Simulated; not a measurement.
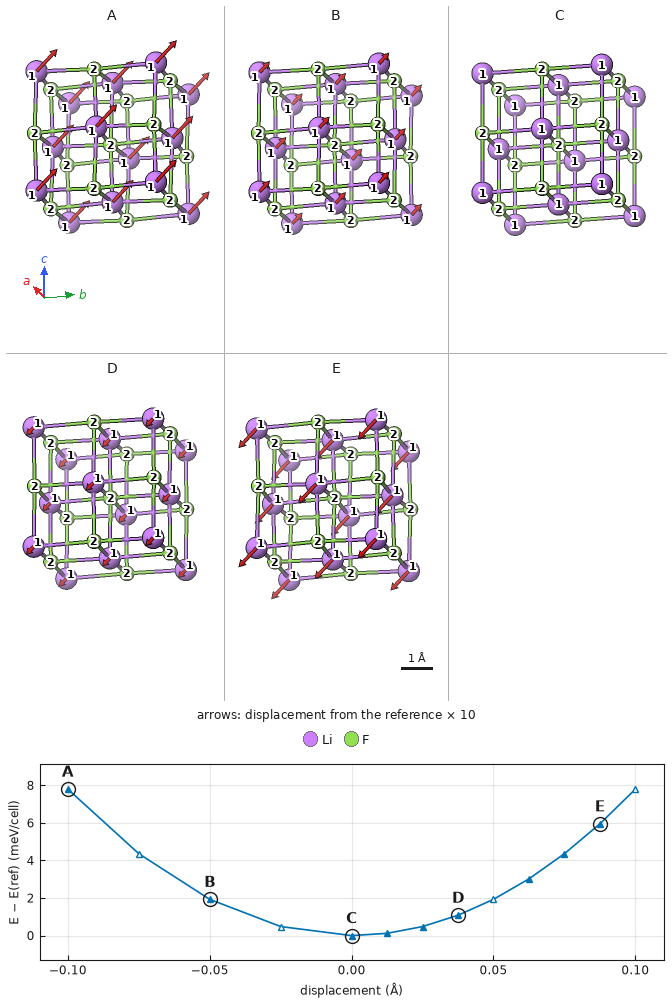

Solid LiF (Fm-3m): the whole Li sublattice is shifted rigidly, towards the nearest copy of atom 1 (Li) at 2.848 Å, all else fixed. The lettered frames are marked on the plot. Hollow markers are points alike by symmetry, not computed again. Style: ball-and-stick. Shown: the conventional cell (4 times the calculation's cell), from a free direction. Red arrows: displacements from the reference. Lengths and directions refer to the drawn axes.

All numbers below come from DFT PBEsol, scalar-relativistic, plane waves, PAW. (plane-wave cutoff 420 eV; k-point mesh 10 × 10 × 10; occupations gaussian; smearing width 0.05 eV; no spin polarisation). Energies (free energies at the smearing named) are counted from the cell as listed in its source, which wasn't relaxed.

**Read off the main features of the energy profile.**

Of the computed points the lowest is at the displacement 0.00 Å, 0.00 meV/cell. The end points stand at 7.80 meV/cell (−0.10 Å) and 7.80 meV/cell (0.10 Å). A fit over the points gives a curvature at zero of about 1.5 eV/Å² per cell. The well is symmetric. At the highest point the shortest interatomic distance is 1.95 Å, against 2.01 Å in the reference. The distortion takes the space group from Fm-3m to Imm2.

The computed points:

| displacement (Å) | E − E(ref) (meV/cell) |
| --- | --- |
| −0.1000 | 7.80 |
| −0.0750 | 4.36 |
| −0.0500 | 1.93 |
| −0.0250 | 0.48 |
| 0.0000 | 0.00 |
| 0.0125 | 0.12 |
| 0.0250 | 0.48 |
| 0.0375 | 1.08 |
| 0.0500 | 1.93 |
| 0.0625 | 3.02 |
| 0.0750 | 4.36 |
| 0.0875 | 5.95 |
| 0.1000 | 7.80 |

Points that are alike by symmetry were computed once.

Cost: 9 of the runs behind this (PBEsol single point; inputs of 2 atoms) needed 0.58 to 2 s of wall time each (median 2 s), on one thread (processor not recorded). The program was a development build.
